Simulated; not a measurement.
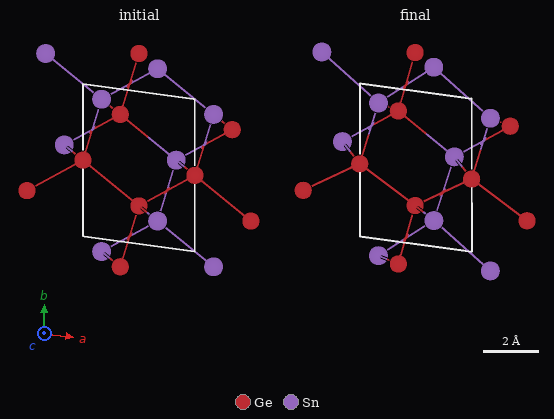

The structure of solid SnGe (set up in Cm) before (left) and after (right) a relaxation, at one scale.

A ball-and-stick model of the cell of the calculation, seen along the c axis.

Case: 3 of 6 Ge sites taken by Sn, cell and atoms relaxed.

Level of theory: DFT r2SCAN, scalar-relativistic, plane waves, PAW. Set-up: plane-wave cutoff 500 eV; k-point mesh 10 × 10 × 10; occupations gaussian; smearing width 0.1 eV; no spin polarisation; cell and atoms relaxed; force threshold 0.015 eV/Å; at most 60 steps.

What changed between the two?

Answer. The run was cut off at its time limit before the relaxation converged, so the last structure is only a point on the way. The atom that moves furthest relative to the cell is a Sn atom (0.15 Å roughly along −b). By element the largest moves are Sn 0.15 Å, Ge 0.14 Å. Cell: a 4.328 → 4.327 Å (0.0 %), b 6.121 → 6.149 Å (+0.5 %), c 7.497 → 7.510 Å (+0.2 %), α 114.1° → 114.2°. Volume +0.5 %. Near-neighbour distances that change, for instance: Sn–Sn 2.651 → 2.834 Å, Ge–Ge 2.651 → 2.468 Å, Sn–Sn 2.651 → 2.790 Å, Ge–Ge 2.651 → 2.546 Å. Bond angles that change, for instance: Sn–Sn–Sn 109.5° → 101.7°, Ge–Ge–Ge 109.5° → 116.4°, Ge–Sn–Ge 109.5° → 115.4°. The space group stays Cm (No. 8). The energy falls by 79.4 meV per atom in 2 accepted moves (3 points after the start). Largest force component: 1.5 eV/Å at the start, 0.034 eV/Å at the end. The pressure goes from 1.46 to −0.12 GPa. The line search rejected the trial step at point 2 of the run, counted from 0.

Cost: the r2SCAN cell relaxation behind this (6 atoms in its input) was stopped at its time limit after 12 min of wall time on one thread of AMD EPYC 9R45 (Zen 5), with a peak memory of 2.4 GiB. Launch command: `dft run input.yaml --threads 1 --pin off --max-ram 2560MiB --backend cpu --events-out ev --progress --plain --runs-dir out`. The host was shared, and the program was a development build.
